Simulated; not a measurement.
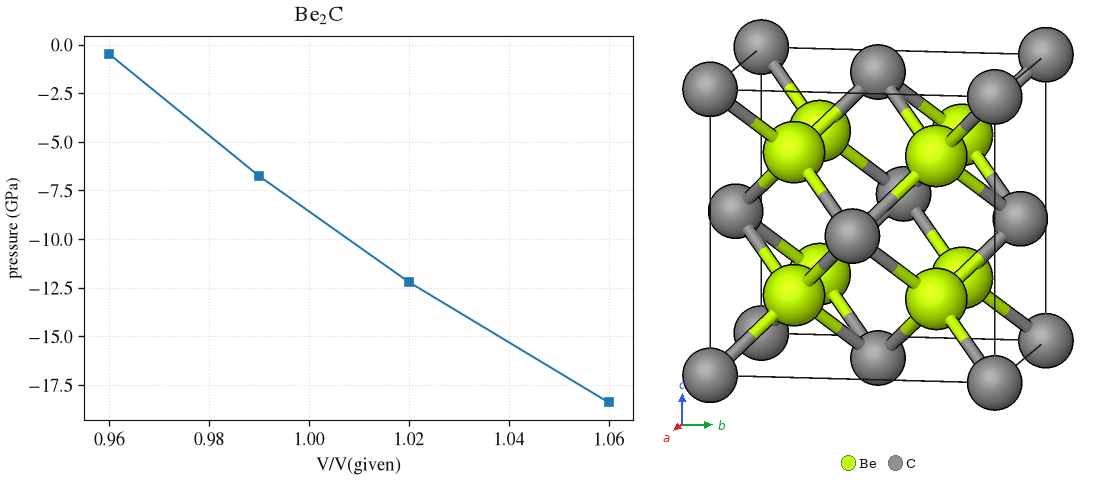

Method: periodic Kohn-Sham DFT of a crystal at fixed atoms, scaled to the stated factor times the given cell; pressure positive in compression. Level: LDA.

```tsv
setting	value
method	frozen-core PAW
relativity	scalar
k mesh	14×14×14
occupations	Fermi–Dirac
smearing width	0.08 eV
wave cutoff	420 eV
PAW set	soft_2
```

Cell as given: a = 3.062 Å, b = 3.062 Å, c = 3.062 Å, α = 60.00°, β = 60.00°, γ = 60.00°; 3 atoms.

Pressure against V/V(given) for Be₂C, space group Fm-3m (No. 225). The conventional cell is drawn beside the plot.

V(given) is 6.77 Å³/atom.

The pressure falls from −0.5 GPa at V/V(given) 0.96 to −18.4 GPa at 1.06.

Limits of the calculation: PAW files made with PBE; the volumes run don't bracket the minimum of the energy, so any equilibrium value is extrapolated.

Run times: 4 timed runs behind this (inputs of 3 atoms) needed 1.5 to 1.9 s of wall time each, on one thread of Intel Xeon Platinum 8488C (Sapphire Rapids). The hosts were shared, so the times are rough. The program was a development build.
